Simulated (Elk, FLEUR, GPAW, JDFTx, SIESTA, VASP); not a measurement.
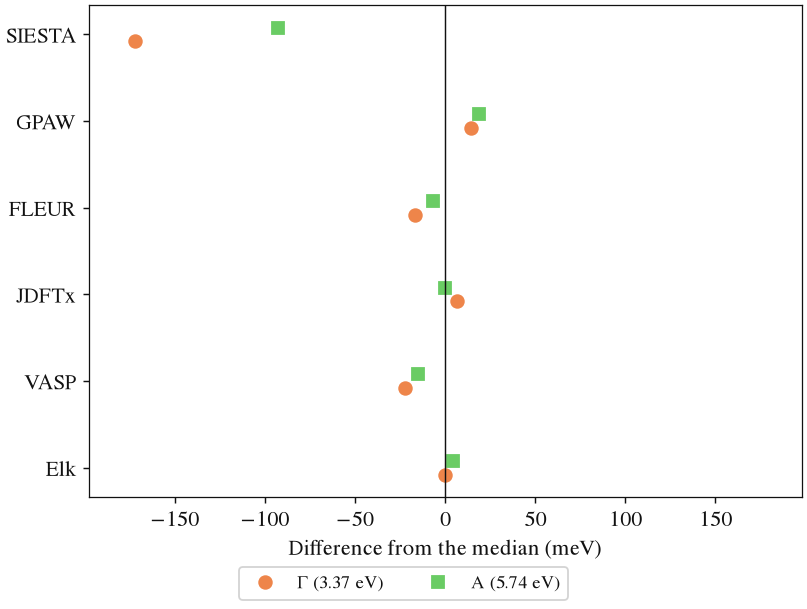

Lowest conduction level at each named k point, counted from the valence-band top at Γ, for MgO, space group P1, 4 atoms in the cell, atoms moved at random, drawn with an rms of 0.05 Å; a = 3.31 Å, b = 3.31 Å, c = 4.98 Å, α = 90.00°, β = 90.00°, γ = 120.00°. Six programs ran PBE (no spin polarisation, no spin-orbit coupling) on the same cell and 9×9×6 k mesh. The plot shows each result less the median of the plane-wave and all-electron runs, which the legend gives. In reduced coordinates of the cell that was run, A is (0, 0, 0.5).

> How well do the programs agree?

The plane-wave and all-electron programs (Elk, GPAW, JDFTx, FLEUR and VASP) agree within 37 meV at these points; their potentials differ as well, also in the shells treated as valence. SIESTA departs by up to −172 meV (at Γ). At a point that isn't plotted the departure is larger: +566 meV for SIESTA at K.

| program | kind | valence electrons | Γ (eV) | A (eV) |
| --- | --- | --- | --- | --- |
| Elk | all-electron | – | 3.367 | 5.745 |
| VASP | plane waves | 16 | 3.345 | 5.726 |
| JDFTx | plane waves | 32 | 3.374 | 5.741 |
| FLEUR | all-electron | – | 3.350 | 5.734 |
| GPAW | plane waves | 32 | 3.381 | 5.759 |
| SIESTA | local basis | 32 | 3.195 | 5.648 |

Settings. all-electron APW+lo, Fermi-Dirac smearing of 0.05 eV (Elk). VASP PAW PBE potentials, release 64 (Mg, O), 520 eV cutoff, Fermi-Dirac smearing of 0.05 eV (VASP 6.6.1). PseudoDojo-SR-PBE-0.5-standard, 1143 eV cutoff, Fermi-Dirac smearing of 0.05 eV (JDFTx). all-electron, Fermi-Dirac smearing of 0.05 eV (FLEUR). GPAW PAW data sets (gpaw-data 1.2.1), 800 eV cutoff, Fermi-Dirac smearing of 0.05 eV (GPAW 26.7.0). PseudoDojo 0.4 standard (PBE files), DZP (energy shift 0.002 Ry) basis, Fermi-Dirac smearing of 0.05 eV (SIESTA 5.4.2).

LDA, GGA and most meta-GGA functionals understate gaps. The cell comes from a database of computed structures, and whether it is the stable form of this composition wasn't checked. SIESTA: the basis of atomic orbitals isn't converged, which shifts gaps and empty levels.

Wall time with 4 atoms in the input: PBE single point in GPAW, 6.6 min on one thread. The hosts were shared, so the times are rough.
